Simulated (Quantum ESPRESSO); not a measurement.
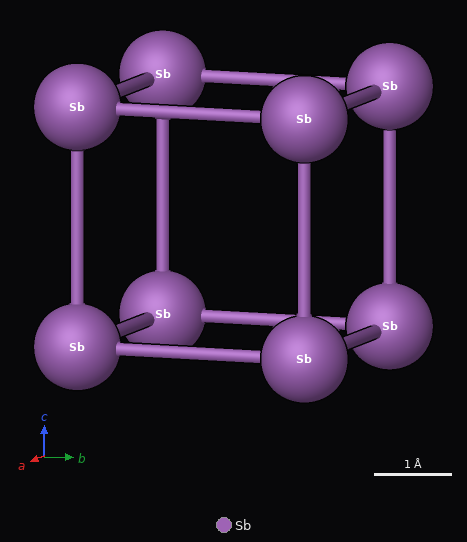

**Figure 1.** The structure as given in the input (ball-and-stick view of the cell of the calculation, seen slightly off an axis). An atom can appear more than once, as a periodic image. Near neighbours in the periodic cell (some may lie outside the picture): Sb has 6 Sb at 3.16 Å.

# Run report: Sb, band-structure run

The run: band-structure run of Sb (Pm-3m, 1 atom in the cell). Method and program: Kohn-Sham DFT of a periodic cell, r2SCAN, SG15 PBE 1.2, no spin polarisation (Quantum ESPRESSO 7.5).

The structure derives from an entry of the Crystallography Open Database.

The program's output
```
This program is part of the open-source Quantum ESPRESSO suite
     for quantum simulation of materials; please cite
         "P. Giannozzi et al., J. Phys.:Condens. Matter 21 395502 (2009);
         "P. Giannozzi et al., J. Phys.:Condens. Matter 29 465901 (2017);
         "P. Giannozzi et al., J. Chem. Phys. 152 154105 (2020);
          URL
     in publications or presentations arising from this work. More details at

     IMPORTANT: XC functional enforced from input :
     Exchange-correlation= R2SCAN
                           (   0   0   0   0   0 497 498)
     Any further DFT definition will be discarded
     Please, verify this is what you really want

     K-points division:     npool     =       2
     Subspace diagonalization in iterative solution of the eigenvalue problem:
     a serial algorithm will be used

     G-vector sticks info
     --------------------
     sticks:   dense  smooth     PW     G-vecs:    dense   smooth      PW
     Sum         793     793    241                16831    16831    2897

     Using Slab Decomposition

     bravais-lattice index     =            0
     lattice parameter (alat)  =       5.9715  a.u.
     unit-cell volume          =     212.9403 (a.u.)^3
     number of atoms/cell      =            1
     number of atomic types    =            1
     number of electrons       =        15.00
     number of Kohn-Sham states=           13
     kinetic-energy cutoff     =      70.0000  Ry
     charge density cutoff     =     280.0000  Ry
     scf convergence threshold =      1.0E-08
     mixing beta               =       0.5000
     number of iterations used =            8  plain     mixing
     Exchange-correlation= R2SCAN
                           (   0   0   0   0   0 497 498)

     celldm(1)=   5.971535  celldm(2)=   0.000000  celldm(3)=   0.000000
     celldm(4)=   0.000000  celldm(5)=   0.000000  celldm(6)=   0.000000

     crystal axes: (cart. coord. in units of alat)
               a(1) = (   1.000000   0.000000   0.000000 )
               a(2) = (   0.000000   1.000000   0.000000 )
               a(3) = (   0.000000   0.000000   1.000000 )

     reciprocal axes: (cart. coord. in units 2 pi/alat)
               b(1) = (  1.000000  0.000000  0.000000 )
               b(2) = (  0.000000  1.000000  0.000000 )
               b(3) = (  0.000000  0.000000  1.000000 )

     PseudoPot. # 1 for Sb read from file:
     Sb_ONCV_PBE-1.2.upf
     Pseudo is Norm-conserving, Zval = 15.0
     Generated using ONCVPSP code by D. R. Hamann
     Using radial grid of  602 points,  6 beta functions with:
                l(1) =   0
                l(2) =   0
                l(3) =   1
                l(4) =   1
                l(5) =   2
                l(6) =   2

     atomic species   valence    mass     pseudopotential
     Sb               15.00   121.76000     Sb( 1.00)

     No symmetry found

   Cartesian axes

     site n.     atom                  positions (alat units)
         1        Sb     tau(   1) = (   0.0000000   0.0000000   0.0000000  )

     number of k points=   112  Fermi-Dirac smearing, width (Ry)=  0.0037

     Number of k-points >= 100: set verbosity='high' to print them.

     Dense  grid:    16831 G-vectors     FFT dimensions: (  32,  32,  32)

     WARNING: libxc functional with ID  497 depends
      on external parameters: check the user_guide of
      QE if you need to modify them or to check their
      default values.

     WARNING: libxc functional with ID  498 depends
      on external parameters: check the user_guide of
      QE if you need to modify them or to check their
      default values.

     Initial potential from superposition of free atoms

     starting charge      14.9401, renormalised to      15.0000
     Starting wfcs are random

     Self-consistent Calculation

     iteration #  1     ecut=    70.00 Ry     beta= 0.50
     Davidson diagonalization with overlap
     ethr =  1.00E-02,  avg # of iterations =  8.3

     total energy              =    -140.28795716 Ry
     estimated scf accuracy    <      14.24258871 Ry

     iteration #  2     ecut=    70.00 Ry     beta= 0.50
     Davidson diagonalization with overlap
     ethr =  1.00E-02,  avg # of iterations =  1.0

     total energy              =    -140.37234386 Ry
     estimated scf accuracy    <       4.18235153 Ry

     iteration #  3     ecut=    70.00 Ry     beta= 0.50
     Davidson diagonalization with overlap
     ethr =  1.00E-02,  avg # of iterations =  1.0

     total energy              =    -140.37592703 Ry
     estimated scf accuracy    <       0.02327245 Ry

     iteration #  4     ecut=    70.00 Ry     beta= 0.50
     Davidson diagonalization with overlap
     ethr =  1.55E-04,  avg # of iterations =  2.7

     total energy              =    -140.37608238 Ry
     estimated scf accuracy    <       0.00036064 Ry

     iteration #  5     ecut=    70.00 Ry     beta= 0.50
     Davidson diagonalization with overlap
     ethr =  2.40E-06,  avg # of iterations =  5.3

     total energy              =    -140.37610721 Ry
     estimated scf accuracy    <       0.00008723 Ry

     iteration #  6     ecut=    70.00 Ry     beta= 0.50
     Davidson diagonalization with overlap
     ethr =  5.82E-07,  avg # of iterations =  1.0

     total energy              =    -140.37610837 Ry
     estimated scf accuracy    <       0.00000016 Ry

     iteration #  7     ecut=    70.00 Ry     beta= 0.50
     Davidson diagonalization with overlap
     ethr =  1.07E-09,  avg # of iterations =  2.9

     total energy              =    -140.37610848 Ry
     estimated scf accuracy    <       0.00000005 Ry

     iteration #  8     ecut=    70.00 Ry     beta= 0.50
     Davidson diagonalization with overlap
     ethr =  3.60E-10,  avg # of iterations =  1.0

     total energy              =    -140.37610848 Ry
     estimated scf accuracy    <       0.00000005 Ry

     iteration #  9     ecut=    70.00 Ry     beta= 0.50
     Davidson diagonalization with overlap
     ethr =  3.23E-10,  avg # of iterations =  1.0

     End of self-consistent calculation

     Number of k-points >= 100: set verbosity='high' to print the bands.

     the Fermi energy is    11.2283 ev

!    total energy              =    -140.37610848 Ry
     estimated scf accuracy    <          1.5E-09 Ry
     smearing contrib. (-TS)   =      -0.00028255 Ry
     internal energy E=F+TS    =    -140.37582593 Ry

     The total energy is F=E-TS. E is the sum of the following terms:
     one-electron contribution =     -46.63021201 Ry
     hartree contribution      =      28.36711795 Ry
     xc contribution           =     -15.20688930 Ry
     ewald contribution        =    -106.90584257 Ry

     convergence has been achieved in   9 iterations

     Forces acting on atoms (cartesian axes, Ry/au):

     atom    1 type  1   force =     0.00000000    0.00000000    0.00000000

     Total force =     0.000000     Total SCF correction =     0.000001

     Computing stress (Cartesian axis) and pressure

          total   stress  (Ry/bohr**3)                   (kbar)     P=      -36.96
  -0.00025123  -0.00000000  -0.00000000          -36.96       -0.00       -0.00
  -0.00000000  -0.00025123  -0.00000000           -0.00      -36.96       -0.00
  -0.00000000  -0.00000000  -0.00025123           -0.00       -0.00      -36.96

=------------------------------------------------------------------------------=
   JOB DONE.
=------------------------------------------------------------------------------=
```

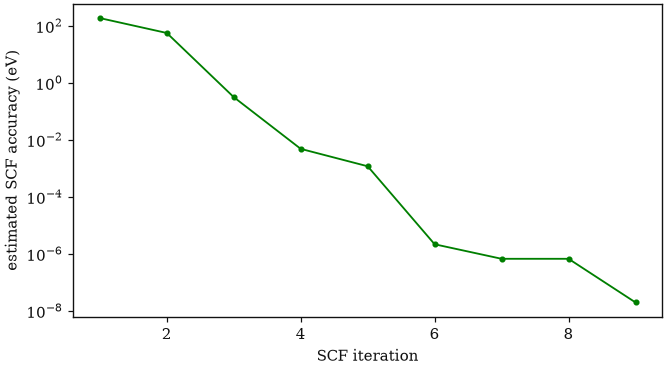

**Figure 2.** Convergence of the self-consistent field: estimated SCF accuracy against the iteration. The field takes 9 iterations in all.

This output came from the following input.

Input
```
&CONTROL
  calculation = 'scf'
  prefix = 'pwscf'
  outdir = './tmp'
  pseudo_dir = './pseudo'
  tprnfor = .true.
  tstress = .true.
  disk_io = 'low'
/
&SYSTEM
  ibrav = 0
  nat = 1
  ntyp = 1
  ecutwfc = 70
  nbnd = 13
  input_dft = 'r2scan'
  occupations = 'smearing'
  smearing = 'fd'
  degauss = 0.00367493
  nosym = .true.
/
&ELECTRONS
  conv_thr = 1d-08
  electron_maxstep = 120
  mixing_beta = 0.5
/
ATOMIC_SPECIES
Sb   121.7600 Sb_ONCV_PBE-1.2.upf
CELL_PARAMETERS angstrom
   3.1600000000    0.0000000000    0.0000000000
   0.0000000000    3.1600000000    0.0000000000
   0.0000000000    0.0000000000    3.1600000000
ATOMIC_POSITIONS crystal
Sb     0.0000000000    0.0000000000    0.0000000000
K_POINTS automatic
6 6 6 0 0 0
```

File bands.in
```
&CONTROL
  calculation = 'bands'
  prefix = 'pwscf'
  outdir = './tmp'
  pseudo_dir = './pseudo'
  disk_io = 'low'
  verbosity = 'high'
/
&SYSTEM
  ibrav = 0
  nat = 1
  ntyp = 1
  ecutwfc = 70
  nbnd = 13
  input_dft = 'r2scan'
  occupations = 'smearing'
  smearing = 'fd'
  degauss = 0.00367493
  nosym = .true.
/
&ELECTRONS
  conv_thr = 1d-08
  electron_maxstep = 120
  mixing_beta = 0.5
  diago_full_acc = .true.
  startingwfc = 'random'
/
ATOMIC_SPECIES
Sb   121.7600 Sb_ONCV_PBE-1.2.upf
CELL_PARAMETERS angstrom
   3.1600000000    0.0000000000    0.0000000000
   0.0000000000    3.1600000000    0.0000000000
   0.0000000000    0.0000000000    3.1600000000
ATOMIC_POSITIONS crystal
Sb     0.0000000000    0.0000000000    0.0000000000
K_POINTS crystal
60
 0.0000000000  0.0000000000  0.0000000000 1
 0.0000000000  0.0714285714  0.0000000000 1
 0.0000000000  0.1428571429  0.0000000000 1
 0.0000000000  0.2142857143  0.0000000000 1
 0.0000000000  0.2857142857  0.0000000000 1
 0.0000000000  0.3571428571  0.0000000000 1
 0.0000000000  0.4285714286  0.0000000000 1
 0.0000000000  0.5000000000  0.0000000000 1
 0.0714285714  0.5000000000  0.0000000000 1
 0.1428571429  0.5000000000  0.0000000000 1
 0.2142857143  0.5000000000  0.0000000000 1
 0.2857142857  0.5000000000  0.0000000000 1
 0.3571428571  0.5000000000  0.0000000000 1
 0.4285714286  0.5000000000  0.0000000000 1
 0.5000000000  0.5000000000  0.0000000000 1
 0.4545454545  0.4545454545  0.0000000000 1
 0.4090909091  0.4090909091  0.0000000000 1
 0.3636363636  0.3636363636  0.0000000000 1
 0.3181818182  0.3181818182  0.0000000000 1
 0.2727272727  0.2727272727  0.0000000000 1
 0.2272727273  0.2272727273  0.0000000000 1
 0.1818181818  0.1818181818  0.0000000000 1
 0.1363636364  0.1363636364  0.0000000000 1
 0.0909090909  0.0909090909  0.0000000000 1
 0.0454545455  0.0454545455  0.0000000000 1
 0.0000000000  0.0000000000  0.0000000000 1
 0.0357142857  0.0357142857  0.0357142857 1
 0.0714285714  0.0714285714  0.0714285714 1
 0.1071428571  0.1071428571  0.1071428571 1
 0.1428571429  0.1428571429  0.1428571429 1
 0.1785714286  0.1785714286  0.1785714286 1
 0.2142857143  0.2142857143  0.2142857143 1
 0.2500000000  0.2500000000  0.2500000000 1
 0.2857142857  0.2857142857  0.2857142857 1
 0.3214285714  0.3214285714  0.3214285714 1
 0.3571428571  0.3571428571  0.3571428571 1
 0.3928571429  0.3928571429  0.3928571429 1
 0.4285714286  0.4285714286  0.4285714286 1
 0.4642857143  0.4642857143  0.4642857143 1
 0.5000000000  0.5000000000  0.5000000000 1
 0.4545454545  0.5000000000  0.4545454545 1
 0.4090909091  0.5000000000  0.4090909091 1
 0.3636363636  0.5000000000  0.3636363636 1
 0.3181818182  0.5000000000  0.3181818182 1
 0.2727272727  0.5000000000  0.2727272727 1
 0.2272727273  0.5000000000  0.2272727273 1
 0.1818181818  0.5000000000  0.1818181818 1
 0.1363636364  0.5000000000  0.1363636364 1
 0.0909090909  0.5000000000  0.0909090909 1
 0.0454545455  0.5000000000  0.0454545455 1
 0.0000000000  0.5000000000  0.0000000000 1
 0.5000000000  0.5000000000  0.0000000000 1
 0.5000000000  0.5000000000  0.0625000000 1
 0.5000000000  0.5000000000  0.1250000000 1
 0.5000000000  0.5000000000  0.1875000000 1
 0.5000000000  0.5000000000  0.2500000000 1
 0.5000000000  0.5000000000  0.3125000000 1
 0.5000000000  0.5000000000  0.3750000000 1
 0.5000000000  0.5000000000  0.4375000000 1
 0.5000000000  0.5000000000  0.5000000000 1
```

Command:
```bash
OMP_NUM_THREADS=1 mpirun -n 2 pw.x -nk 2 -in pw.in > pw.out
OMP_NUM_THREADS=1 mpirun -n 2 pw.x -nk 2 -in bands.in > bands.out
```

Results in brief

```json
{"quantity": "outcome", "value": "converged"}
{"quantity": "space group (tolerance 0.01 Å)", "value": "Pm-3m (221)"}
{"quantity": "electrons treated", "value": "15"}
{"quantity": "free energy", "value": "−1909.9143 eV"}
{"quantity": "Fermi energy", "value": "11.228 eV"}
{"quantity": "gap on the k-point mesh", "value": "none (metallic)"}
{"quantity": "pressure", "value": "−3.70 GPa"}
{"quantity": "largest force (length of the vector)", "value": "under 0.001 eV/Å"}
{"quantity": "hardware", "value": "2 threads of Arm Neoverse V2, 24 GiB of memory available, shared host"}
{"quantity": "wall time", "value": "44 s (CPU time 87 s)"}
{"quantity": "peak memory", "value": "0.18 GiB"}
```

Further notes kept with the run: potentials made for another functional. Points of doubt noted for this run: coarse mesh; potentials made for another functional.
